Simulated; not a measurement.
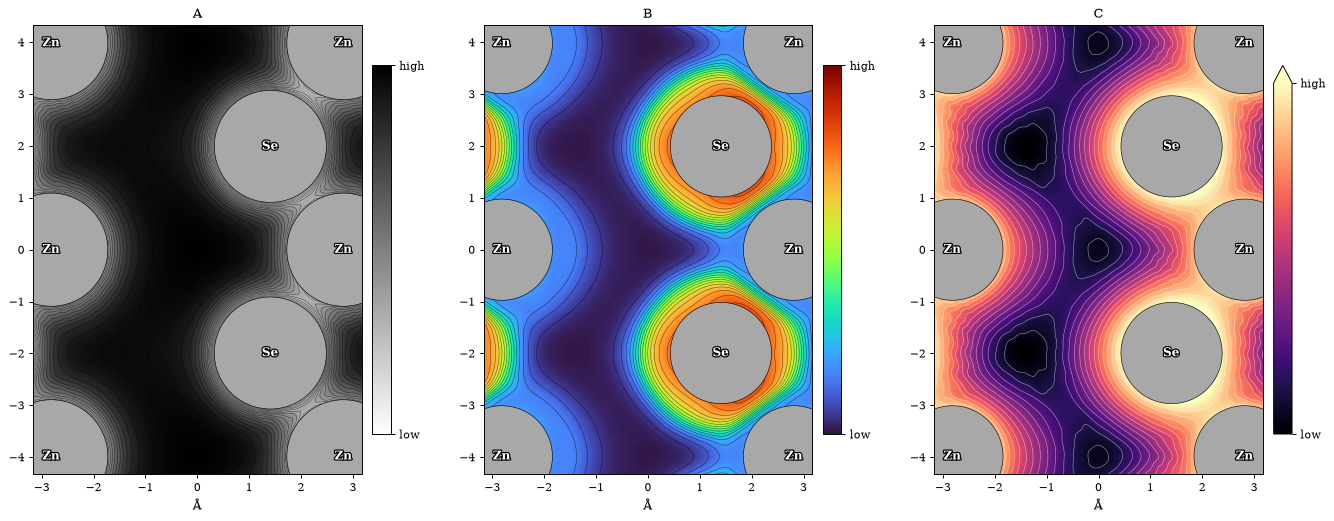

ZnSe: 3 fields on the (011) plane of the conventional cell, with unlabelled colour scales. Grey discs cover the atomic cores.

Space group F-43m; a cell that goes back to a database of computed crystals (as listed there, or changed since), not necessarily the ambient phase; started from the database structure prototype, which need not be the ambient phase.

Theory: DFT, PBEsol, plane waves, PAW.

**Which field does each panel show? The fields are: electron localisation function, electrostatic potential energy of an electron and valence pseudo-density.**

Panel A: electrostatic potential energy of an electron (low next to the atoms, rising into the space between them). Panel B: electron localisation function. Panel C: valence pseudo-density. From the grid: Zn–Se (2.44 Å): ρ is about 0.47 e/Å³ halfway; the ELF is about 0.60 at the midpoint.

Time and hardware: the PBEsol relaxation behind this (2 atoms in its input) took 2.6 s of wall time on 2 threads of Intel Xeon 6975P-C (Granite Rapids), with a peak memory of 0.39 GiB. The host was shared with other jobs. The program was a development build.
